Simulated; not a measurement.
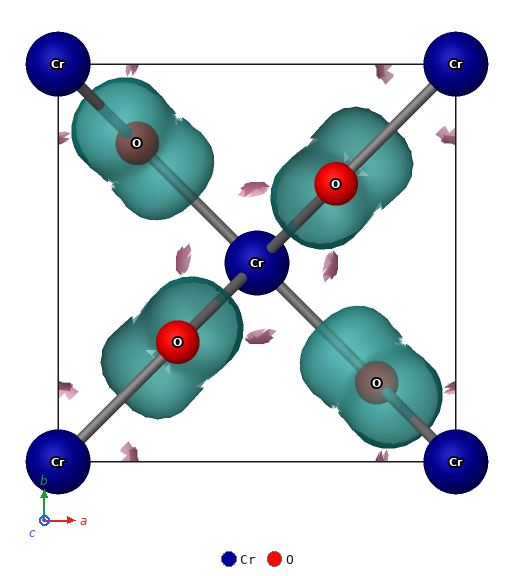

Figure 1: CrO2. Deformation density (self-consistent density less superposed neutral spherical atoms): teal surfaces at +0.1 and pink ones at −0.1 e/Å³, in the conventional cell seen along the c axis (the regions close to the nuclei are left out). Cores are masked to 0.9 Å (Cr) and 0.6 Å (O).

Space group P4_2/mnm; the calculation finds a residual pressure of about 2 GPa at this fixed cell; spin-polarised. It comes out metallic at this level (no Hubbard term), which in such compounds can be an artefact. Net moment 4.0 μB in the 6-atom cell of the calculation; not all magnetic orders were tried.

Level of theory: DFT PBE, scalar-relativistic, plane waves, PAW.

In a PAW calculation such maps are meaningful between the atoms, not at the nuclei.

The calculation's input:

```
crystal:
  lattice:
    - [4.421, 0.0, 0.0]
    - [0.0, 4.421, 0.0]
    - [0.0, 0.0, 2.917]
  atoms:
    - { symbol: Cr, position: [0.0, 0.0, 0.0], spin: 3.0 }
    - { symbol: Cr, position: [0.5, 0.5, 0.5], spin: 3.0 }
    - { symbol: O, position: [0.301, 0.301, 0.0] }
    - { symbol: O, position: [0.199, 0.801, 0.5] }
    - { symbol: O, position: [0.699, 0.699, 0.0] }
    - { symbol: O, position: [0.801, 0.199, 0.5] }
magnetization:
  spin_polarized: true
basis:
  ecutwfc: 420
  fft_grid_basis: typed
kpoints:
  mp_grid: { grid: [6, 6, 8] }
hamiltonian:
  xc: pbe
  pseudopotentials: { kind: paw }
scf:
  occupations: { method: gaussian, width: 0.05 }
output:
  forces: true
  stress: true
  eigenvalues: true
  bader: true
  write_density: true
  volumetric_format: npy
  populations: true
  elf: true
```

Command:

```sh
dft run input.yaml --threads 2 --pin off --max-ram 4096MiB --backend cpu --events-out ev --progress --plain --runs-dir out
```

The picture shows the conventional cell (a = 4.42 Å, b = 4.42 Å, c = 2.92 Å, α = 90.00°, β = 90.00°, γ = 90.00°).

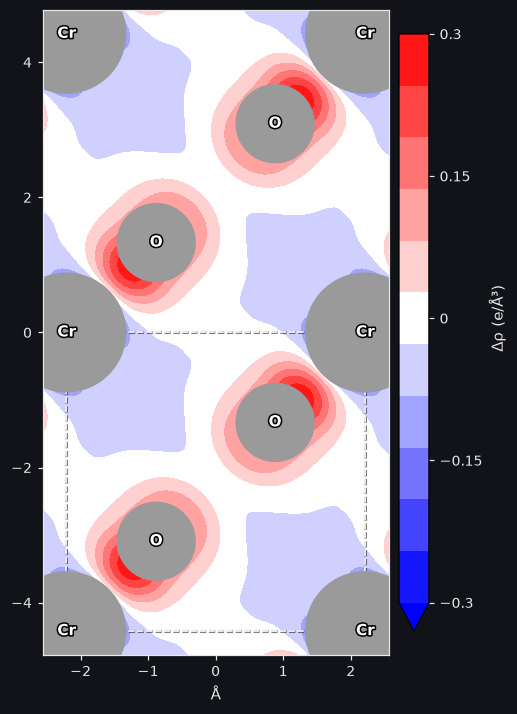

Second picture: a map on the (001) plane of the conventional cell, with grey discs over the atomic cores.

> Where does charge go when the atoms form this crystal?

Cr–O (1.88 Å): Δρ is +0.07 e/Å³ at the midpoint (close to a masked core, so read it with care).
- Cr–Cr (2.92 Å): Δρ is −0.007 e/Å³ at the midpoint (this contact isn't in the plane drawn).
- Over the whole cell, outside the masked cores, the largest gain lies at the edge of the masked core of O, and the largest loss lies at the edge of the masked core of Cr.
- The rearranged charge, half the integral of |Δρ|, is about 0.28 e an atom.
- Bader charges: Cr +1.99 and O −0.99 e.

Run time: 95 s on 2 threads of Intel(R) Xeon(R) Processor @ 2.50GHz (Skylake/Cascade Lake), on a shared host, peak memory 0.48 GiB.
